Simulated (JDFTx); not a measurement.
# Ti: 7 runs along one coordinate

System: Ti (Im-3m, 1 atom in the cell).
Method: Kohn-Sham DFT of a periodic cell, PBE, PseudoDojo-SR-PBE-0.5-standard, no spin polarisation (JDFTx 1.7.0 (patched build)).

The 7 runs differ only in the geometry, by an even scaling of the cell at fixed fractional positions. The structure derives from an entry of the Crystallography Open Database.

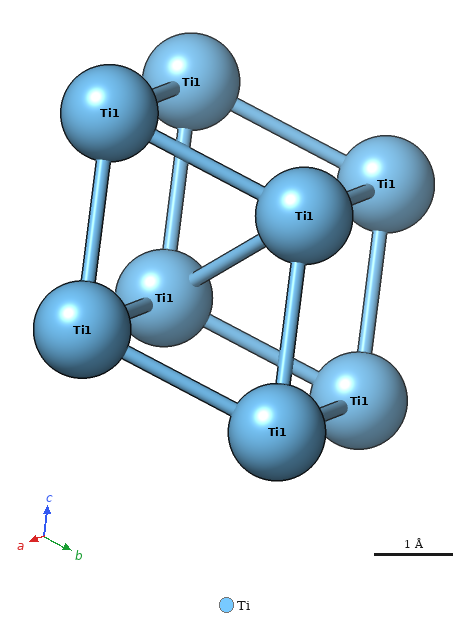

Figure 1. The structure of run 4 (ball-and-stick view of the cell of the calculation, seen slightly off an axis; atoms are numbered from 1 in the order of the input).

## Input of run 4
```
lattice \
   -3.1010405705     3.1010405705     3.1010405705 \
    3.1010405705    -3.1010405705     3.1010405705 \
    3.1010405705     3.1010405705    -3.1010405705
coords-type Lattice
ion Ti     0.0000000000     0.0000000000     0.0000000000 1

ion-species pseudo/Ti.upf
elec-cutoff 42
elec-ex-corr gga-PBE
kpoint-folding 11 11 11
elec-smearing Fermi 0.0018374661
elec-n-bands 11
electronic-SCF nIterations 100 energyDiffThreshold 1e-08
electronic-minimize nIterations 30 energyDiffThreshold 1e-7
forces-output-coords Cartesian

dump-name run.$VAR
dump End Ecomponents EigStats BandEigs Kpoints Forces Stress
```

Command:
```bash
jdftx -c 1 -i Ti.in -o Ti.out
```

Run 5 differs from it as follows:
```diff
-   -3.1010405705     3.1010405705     3.1010405705 \
-    3.1010405705    -3.1010405705     3.1010405705 \
-    3.1010405705     3.1010405705    -3.1010405705
+   -3.1215778616     3.1215778616     3.1215778616 \
+    3.1215778616    -3.1215778616     3.1215778616 \
+    3.1215778616     3.1215778616    -3.1215778616
```

## Results, with one run withheld

| run | volume per atom (Å³) | free energy per atom, from the lowest run given (meV) | pressure (GPa) |
| --- | --- | --- | --- |
| 1 | 16.616 | 8.40 | 4.31 |
| 2 | 16.969 | 1.63 | 1.86 |
| 3 | 17.323 | 0.00 | −0.36 |
| 4 | 17.676 | 3.05 | −2.42 |
| 5 | 18.030 | ? | ? |
| 6 | 18.383 | 21.61 | −5.92 |
| 7 | 18.737 | 36.41 | −7.52 |

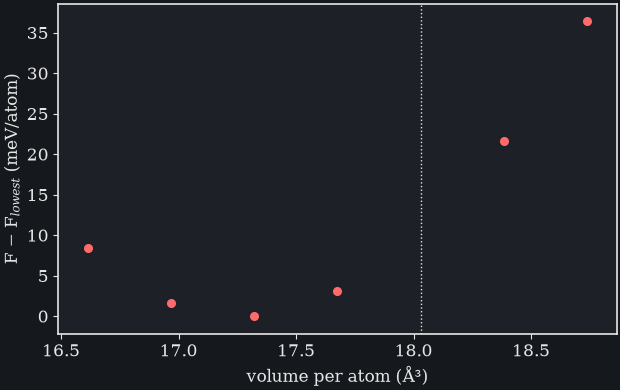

Figure 2. Free energy per atom of the runs given; the dotted line marks run 5.

What should run 5 give?

A cubic polynomial in V^(−2/3) (the Birch–Murnaghan form), fitted to the 6 runs given, misses them by under 0.01 meV per atom. With x = V^(−2/3) − 0.14784 Å⁻², it reads F = 1.9227 − 2136.4 x + 5.7465e+05 x² − 8.6394e+05 x³ (meV per atom). At run 5 it gives 10.40 meV per atom, and the run itself gives 10.37. The slope of the fit gives a pressure −dF/dV of −4.23 GPa there, and the run prints −4.25 GPa. The fit has its minimum at 17.264 Å³ per atom, where V d²F/dV² gives 105 GPa: the bulk modulus at this level, since symmetry fixes the shape and the positions.

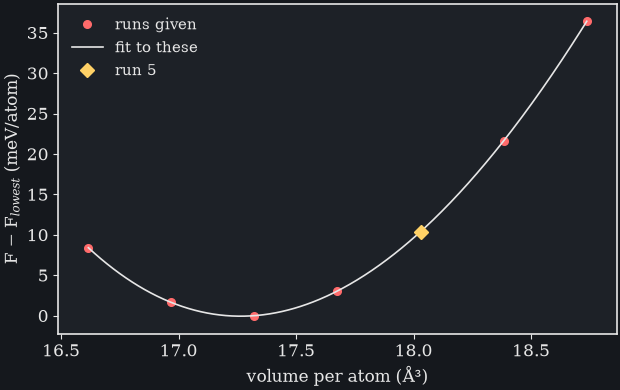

Figure 3. The fit and the withheld run.

## Some lines of the output (run 5)
```
[...]
unit cell volume = 121.67
     Etot =      -58.3084182181970903
        F =      -58.3092818461404008
	HOMO-LUMO gap: +0.000093
	Optical gap  : +0.001107 at state 33 ( [ +0.090909 -0.454545 -0.454545 ] spin 0 )
```

Cost: 7 timed runs behind this (PBE equation of state) needed 18 to 25 s of wall time each (median 20 s), on one thread of Intel Xeon Platinum 8375C (Ice Lake). The hosts were shared, so the times are rough.
